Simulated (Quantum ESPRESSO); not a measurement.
## Tl: 7 runs along one coordinate

System: Tl (2 atoms in the cell).
Method: Kohn-Sham DFT of a periodic cell, PBE, SSSP 1.3 efficiency PBE, no spin polarisation (Quantum ESPRESSO 7.5).

The 7 runs differ only in the geometry, by an even scaling of the cell at fixed fractional positions. The structure derives from an entry of the Crystallography Open Database.

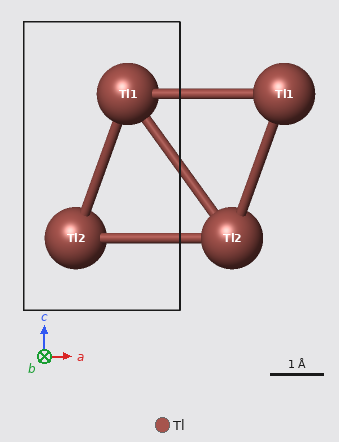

Figure 1. The structure of run 4 (ball-and-stick view of the cell of the calculation, repeated 2 × 1 × 1, along the b axis; atoms are numbered from 1 in the order of the input).

## Input file of run 4
```
&CONTROL
  calculation = 'scf'
  prefix = 'pwscf'
  outdir = './tmp'
  pseudo_dir = './pseudo'
  tprnfor = .true.
  tstress = .true.
  disk_io = 'low'
/
&SYSTEM
  ibrav = 0
  nat = 2
  ntyp = 1
  ecutwfc = 55
  ecutrho = 440
  nbnd = 20
  occupations = 'smearing'
  smearing = 'fd'
  degauss = 0.00367493
/
&ELECTRONS
  conv_thr = 4d-10
  electron_maxstep = 120
  mixing_beta = 0.5
/
ATOMIC_SPECIES
Tl   204.3800 Tl_pbe_v1.2.uspp.F.UPF
CELL_PARAMETERS angstrom
   3.4560000000    0.0000000000    0.0000000000
  -1.7280000000    2.9929837955    0.0000000000
   0.0000000000    0.0000000000    5.5250000000
ATOMIC_POSITIONS crystal
Tl     0.6666666667    0.3333333333    0.7500000000
Tl     0.3333333333    0.6666666667    0.2500000000
K_POINTS automatic
9 9 5 0 0 0
```

## File pp_density.in of run 4
```
&INPUTPP
  prefix = 'pwscf'
  outdir = './tmp'
  filplot = 'density.dat'
  plot_num = 0
/
&PLOT
  nfile = 1
  filepp(1) = 'density.dat'
  iflag = 3
  output_format = 6
  fileout = 'density.cube'
/
```

## File pp_potential.in of run 4
```
&INPUTPP
  prefix = 'pwscf'
  outdir = './tmp'
  filplot = 'potential.dat'
  plot_num = 11
/
&PLOT
  nfile = 1
  filepp(1) = 'potential.dat'
  iflag = 3
  output_format = 6
  fileout = 'potential.cube'
/
```

Command:
```bash
OMP_NUM_THREADS=1 pw.x -in pw.in > pw.out
OMP_NUM_THREADS=1 pp.x -in pp_density.in > pp_density.out
OMP_NUM_THREADS=1 pp.x -in pp_potential.in > pp_potential.out
```

Run 5 has the same physical settings and fractional positions; its lattice vectors (Å) are:
```
   3.478888    0.000000    0.000000
  -1.739444    3.012805    0.000000
   0.000000    0.000000    5.561590
```

## Results, with one run withheld

```tsv
run	volume per atom (Å³)	free energy per atom, from the lowest run given (meV)	pressure (GPa)
1	26.860	76.70	6.15
2	27.432	55.41	4.96
3	28.003	38.05	3.92
4	28.575	24.20	3.01
5	29.146	?	?
6	29.718	5.53	1.45
7	30.289	0.00	0.81
```

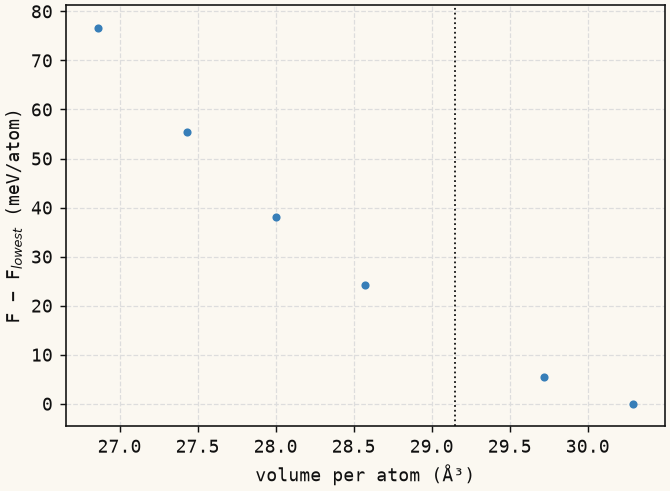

Figure 2. Free energy per atom of the runs given; the dotted line marks run 5.

What should run 5 give?

A cubic polynomial in V^(−2/3) (the Birch–Murnaghan form), fitted to the 6 runs given, misses them by at most 0.02 meV per atom. With x = V^(−2/3) − 0.10734 Å⁻², it reads F = 27.29 + 9033.1 x + 6.6802e+05 x² + 4.5135e+06 x³ (meV per atom). At run 5 it gives 13.49 meV per atom, and the run itself gives 13.48. The slope of the fit gives a pressure −dF/dV of 2.61 GPa there, and the run prints 2.20 GPa. The two needn't agree exactly: the fit is approximate, and the printed stress carries an error of its own. The fit has no minimum inside this range.

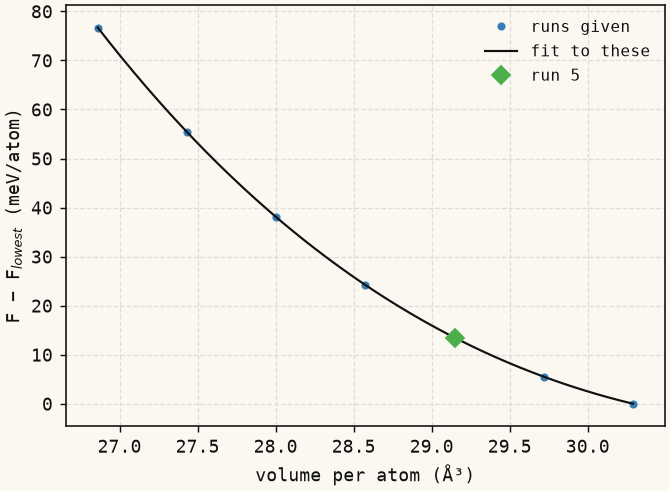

Figure 3. The fit and the withheld run.

## Some lines of the output (run 5)
```
[...]
     number of k points=    36  Fermi-Dirac smearing, width (Ry)=  0.0037
     total energy              =    -289.92796392 Ry
     total energy              =    -289.92982117 Ry
     total energy              =    -289.92993721 Ry
     total energy              =    -289.92994518 Ry
     total energy              =    -289.92995467 Ry
     total energy              =    -289.92995511 Ry
     total energy              =    -289.92995522 Ry
     total energy              =    -289.92995525 Ry
     the Fermi energy is    10.4454 ev
!    total energy              =    -289.92995525 Ry
     The total energy is F=E-TS. E is the sum of the following terms:
     Computing stress (Cartesian axis) and pressure
          total   stress  (Ry/bohr**3)                   (kbar)     P=       21.95
```

Notes on the run: negative rho. Spin–orbit coupling is left out, which matters for Tl.

Time and hardware: 7 timed runs behind this (PBE single point; inputs of 2 atoms) needed 27 to 36 s of wall time each (median 34 s), on one thread of Arm Neoverse V1. The hosts were shared, so the times are rough.
